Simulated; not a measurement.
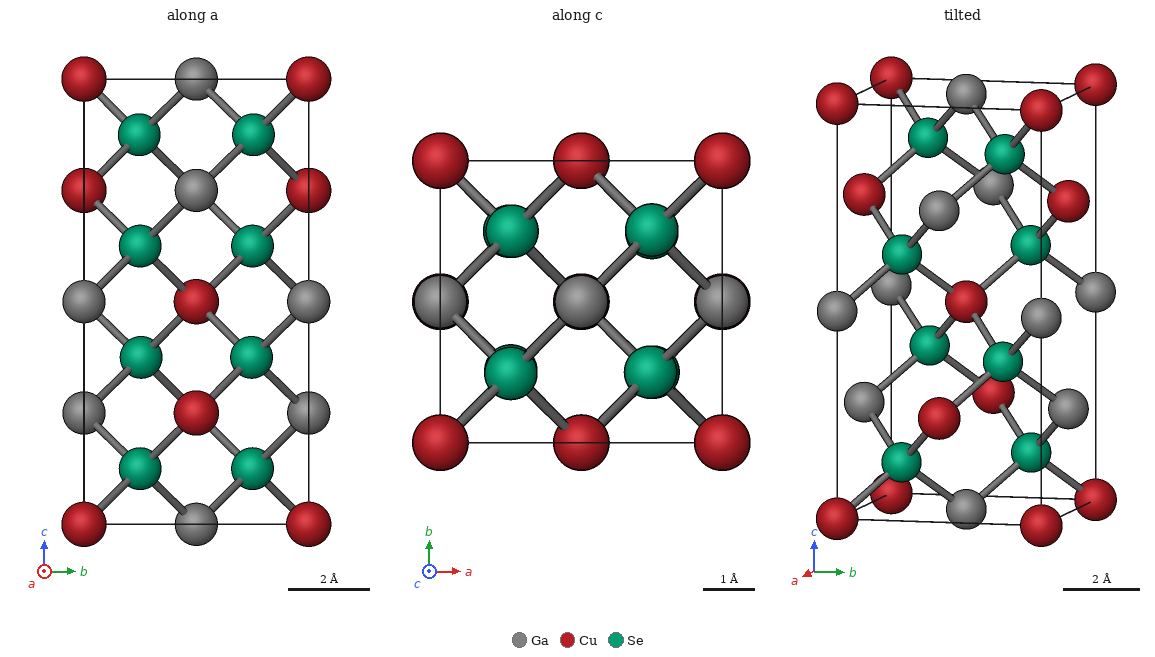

Ball-and-stick model, viewed along the a axis, along the c axis and slightly off an axis. The wireframe shows the conventional unit cell.

The cell measures a = 5.58 Å, b = 5.58 Å, c = 11.06 Å, α = 90.00°, β = 90.00°, γ = 90.00°.

Bonding distances used: Cu–Se up to 3.02 Å, Ga–Se up to 3.05 Å (cut-off distances).

What ratio of elements does the structure have?

Answer. GaCuSe2. The cell holds 4 Ga, 4 Cu, 8 Se, counting shared atoms by their share.

Which Bravais lattice does it have?

Answer. Body-centred tetragonal.

Which atoms are bonded to Cu?

Answer. Each Cu has four Se in a tetrahedral arrangement at about 2.4 Å.

The structure was taken from a structure listed in the Materials Project. Earlier steps of the study, as a rule a relaxation of our own, may have changed the cell and positions, so they can lie some per cent off the listed ones. A calculation with the program used it as input.

The r2SCAN+rVV10 single point behind this (8 atoms in its input) took 65 s (wall time) on 4 threads of Arm Neoverse V1, with a peak memory of 1.8 GiB. The host was shared with other jobs. The program was a development build.
